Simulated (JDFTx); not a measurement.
## Run report: Pb, geometry relaxation

The run: geometry relaxation of Pb (1 atom in the cell). Method and program: Kohn-Sham DFT of a periodic cell, PBEsol, PseudoDojo-SR-PBEsol-0.4.1-standard, no spin polarisation (JDFTx 1.7.0 (patched build)).

The structure derives from an entry of the Crystallography Open Database. It belongs to a series of runs on one base structure; here: relaxed cell strained by 0.01 in Voigt component 1.

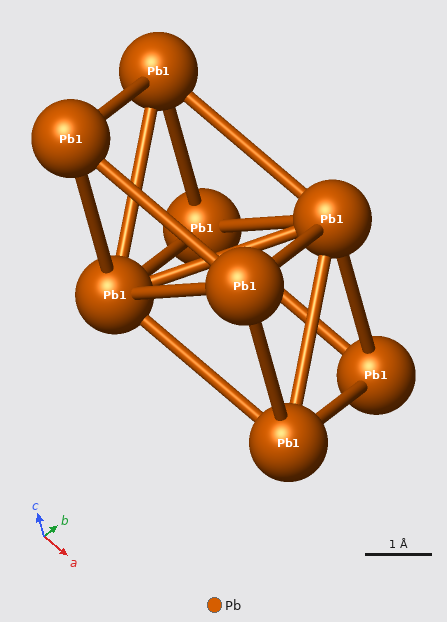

The structure as given in the input (ball-and-stick view of the reduced cell, seen slightly off an axis; atoms are numbered from 1 in the order of the input). Near neighbours in the crystal (not all of them lie inside the picture): Pb has 12 Pb at 3.49 to 3.50 Å.

The input:
```
lattice \
    0.0000000000     4.7040850970     4.7040850970 \
    4.6575099971     0.0000000000     4.6575099971 \
    4.6575099971     4.6575099971     0.0000000000
coords-type Lattice
ion Pb     0.0000000000     0.0000000000     0.0000000000 1

ion-species pseudo/Pb.upf
elec-cutoff 28
elec-ex-corr gga-PBEsol
kpoint-folding 9 9 9
elec-smearing Fermi 0.0018374661
elec-n-bands 13
electronic-SCF nIterations 100 energyDiffThreshold 1e-10
electronic-minimize nIterations 30 energyDiffThreshold 1e-7
forces-output-coords Cartesian
ionic-minimize nIterations 20 energyDiffThreshold 1e-8 knormThreshold 2e-5

dump-name run.$VAR
dump End Ecomponents EigStats BandEigs Kpoints Forces Stress
```

Hardware: 1 thread of Arm Neoverse V2, 24 GiB of memory available, shared host.

Run as:
```bash
jdftx -c 1 -i Pb.in -o Pb.out
```

The program's output:
```
*************** JDFTx 1.7.0 (patched build) ***************

Input parsed successfully to the following command list (including defaults):
[... the input with its defaults ...]

---------- Setting up symmetries ----------

Non-trivial transmission matrix:
[   1   0   0  ]
[   0   1   0  ]
[   0  -1   1  ]
with reduced lattice vectors:
[      0.000000      0.000000      4.704085  ]
[      4.657510     -4.657510      4.657510  ]
[      4.657510      4.657510      0.000000  ]

Found 16 point-group symmetries of the bravais lattice
Found 16 space-group symmetries with basis
Applied RMS atom displacement 0 bohrs to make symmetries exact.

---------- Initializing the Grid ----------
R =
[            0      4.70409      4.70409  ]
[      4.65751            0      4.65751  ]
[      4.65751      4.65751            0  ]
unit cell volume = 204.086
G =
[  -0.667843   0.674522   0.674522  ]
[   0.667843  -0.674522   0.674522  ]
[   0.667843   0.674522  -0.674522  ]
Minimum fftbox size, Smin = [  32  32  32  ]
Chosen fftbox size, S = [  32  32  32  ]

---------- Exchange Correlation functional ----------
Initalized PBEsol GGA exchange.
Initalized PBEsol GGA correlation.

---------- Setting up pseudopotentials ----------
Width of ionic core gaussian charges (only for fluid interactions / plotting) set to 0

Reading pseudopotential file 'pseudo/Pb.upf':
  'Pb' pseudopotential, 'PBESOL' functional
  Generated using ONCVPSP code by D. R. Hamann
  14 valence electrons, 3 orbitals, 6 projectors, 1001 radial grid points, with lMax = 2
    5D    l: 2   occupation: 10.0   eigenvalue: -0.777665
    6S    l: 0   occupation:  2.0   eigenvalue: -0.444510
    6P    l: 1   occupation:  2.0   eigenvalue: -0.129233
  Core radius for overlap checks: 2.30 bohrs.

Initialized 1 species with 1 total atoms.

Folded 1 k-points by 9x9x9 to 729 k-points.

---------- Setting up k-points, bands, fillings ----------
Reduced to 75 k-points under symmetry.
Computing the number of bands and number of electrons
Calculating initial fillings.
nElectrons:  14.000000   nBands: 13   nStates: 75

----- Setting up reduced wavefunction bases (one per k-point) -----
average nbasis = 1443.826 , ideal nbasis = 1444.255

---------- Setting up ewald sum ----------
Optimum gaussian width for ewald sums = 2.382294 bohr.
Real space sum over 2197 unit cells with max indices [  6  6  6  ]
Reciprocal space sum over 2197 terms with max indices [  6  6  6  ]

---------- Allocating electronic variables ----------
Initializing wave functions:  linear combination of atomic orbitals
Note: number of bands (13) exceeds available atomic orbitals (9)
Pb pseudo-atom occupations:   s ( 2 )  p ( 2 )  d ( 10 )
	FillingsUpdate:  mu: +0.415360357  nElectrons: 14.000000
LCAOMinimize: Iter:   0  F: -60.3544791570397550  |grad|_K:  1.118e-04  alpha:  1.000e+00
	FillingsUpdate:  mu: +0.415645611  nElectrons: 14.000000
LCAOMinimize: Iter:   1  F: -60.3545429796066699  |grad|_K:  8.789e-07  alpha:  8.079e-01  linmin: -7.054e-02  cgtest:  5.052e-01
LCAOMinimize: Encountered beta<0, resetting CG.
	FillingsUpdate:  mu: +0.415647068  nElectrons: 14.000000
LCAOMinimize: Iter:   2  F: -60.3545429842613288  |grad|_K:  8.060e-08  alpha:  9.510e-01  linmin:  5.764e-04  cgtest: -1.946e-03
	FillingsUpdate:  mu: +0.415646889  nElectrons: 14.000000
LCAOMinimize: Iter:   3  F: -60.3545429842969980  |grad|_K:  1.603e-09  alpha:  8.654e-01  linmin:  6.540e-02  cgtest: -5.073e-01
LCAOMinimize: Converged (|Delta F|<1.000000e-06 for 2 iters).

-------- Electronic minimization -----------
Will mix electronic density at each iteration.
	FillingsUpdate:  mu: +0.415646889  nElectrons: 14.000000
	FillingsUpdate:  mu: +0.409072094  nElectrons: 14.000000
SCF: Cycle:  0   F: -60.365051255623108   dF: -1.051e-02   |Residual|: 4.932e-03   |deigs|: 2.991e-01
	FillingsUpdate:  mu: +0.408891802  nElectrons: 14.000000
SCF: Cycle:  1   F: -60.365107474517636   dF: -5.622e-05   |Residual|: 2.667e-03   |deigs|: 4.180e-03
	FillingsUpdate:  mu: +0.408755238  nElectrons: 14.000000
SCF: Cycle:  2   F: -60.365112061673095   dF: -4.587e-06   |Residual|: 7.298e-04   |deigs|: 8.709e-04
	FillingsUpdate:  mu: +0.408752443  nElectrons: 14.000000
SCF: Cycle:  3   F: -60.365112450860053   dF: -3.892e-07   |Residual|: 1.054e-04   |deigs|: 2.595e-04
	FillingsUpdate:  mu: +0.408754231  nElectrons: 14.000000
SCF: Cycle:  4   F: -60.365112542215122   dF: -9.136e-08   |Residual|: 8.028e-05   |deigs|: 2.388e-04
	FillingsUpdate:  mu: +0.408760238  nElectrons: 14.000000
SCF: Cycle:  5   F: -60.365112558331226   dF: -1.612e-08   |Residual|: 3.580e-05   |deigs|: 1.413e-04
	FillingsUpdate:  mu: +0.408760042  nElectrons: 14.000000
SCF: Cycle:  6   F: -60.365112563490449   dF: -5.159e-09   |Residual|: 9.393e-06   |deigs|: 2.508e-04
	FillingsUpdate:  mu: +0.408760315  nElectrons: 14.000000
SCF: Cycle:  7   F: -60.365112564139118   dF: -6.487e-10   |Residual|: 4.701e-06   |deigs|: 1.710e-04
	FillingsUpdate:  mu: +0.408760226  nElectrons: 14.000000
SCF: Cycle:  8   F: -60.365112564363784   dF: -2.247e-10   |Residual|: 1.790e-06   |deigs|: 2.663e-04
	FillingsUpdate:  mu: +0.408760225  nElectrons: 14.000000
SCF: Cycle:  9   F: -60.365112564388689   dF: -2.490e-11   |Residual|: 2.319e-06   |deigs|: 1.503e-04
	FillingsUpdate:  mu: +0.408760190  nElectrons: 14.000000
SCF: Cycle: 10   F: -60.365112564402352   dF: -1.366e-11   |Residual|: 6.133e-07   |deigs|: 1.559e-04
SCF: Converged (|Delta E|<1.000000e-10 for 2 iters).

Setting wave functions to eigenvectors of Hamiltonian

# Stress tensor in Cartesian coordinates [Eh/a0^3]:
[  2.07921e-05            0            0  ]
[            0   1.3556e-05            0  ]
[            0            0   1.3556e-05  ]

# Ionic positions in lattice coordinates:
ion Pb   0.000000000000000   0.000000000000000   0.000000000000000 1

# Forces in Cartesian coordinates:
force Pb  -0.000000000000000  -0.000000000000000  -0.000000000000000 1

# Energy components:
   Eewald =      -48.0758974086549102
       EH =       12.5481309513625021
     Eloc =      -35.0767028710154065
      Enl =      -14.3117250370847007
      Exc =      -19.8132185796008606
 Exc_core =        9.9051019282963164
       KE =       34.4593110159523306
-------------------------------------
     Etot =      -60.3650000007447218
       TS =        0.0001125636576328
-------------------------------------
        F =      -60.3651125644023523

IonicMinimize: Iter:   0  F: -60.365112564402352  |grad|_K:  0.000e+00
IonicMinimize: Converged (|grad|_K<2.000000e-05).

#--- Lowdin population analysis ---
# oxidation-state Pb +0.020

Dumping 'run.eigStats' ...
	eMin: -0.217202 at state 23 ( [ +0.000000 +0.444444 +0.444444 ] spin 0 )
	HOMO: +0.407702 at state 42 ( [ +0.111111 +0.333333 -0.222222 ] spin 0 )
	mu  : +0.408760
	LUMO: +0.409051 at state 67 ( [ +0.333333 +0.111111 -0.222222 ] spin 0 )
	eMax: +1.169814 at state 23 ( [ +0.000000 +0.444444 +0.444444 ] spin 0 )
	HOMO-LUMO gap: +0.001349
	Optical gap  : +0.051086 at state 67 ( [ +0.333333 +0.111111 -0.222222 ] spin 0 )
Done!
```

Key numbers:

| quantity | value |
| --- | --- |
| outcome | converged |
| space group (tolerance 0.01 Å) | I4/mmm (139) |
| electrons treated | 14 |
| free energy | −1642.6184 eV |
| Fermi energy | 11.123 eV |
| gap on the k-point mesh | none (metallic) |
| pressure | −0.47 GPa |
| final volume | 30.24 Å³ |
| largest force (length of the vector) | under 0.001 eV/Å |
| wall time | 26 s |
| peak memory | 0.09 GiB |

Remarks:

Spin–orbit coupling is left out, which matters for Pb.
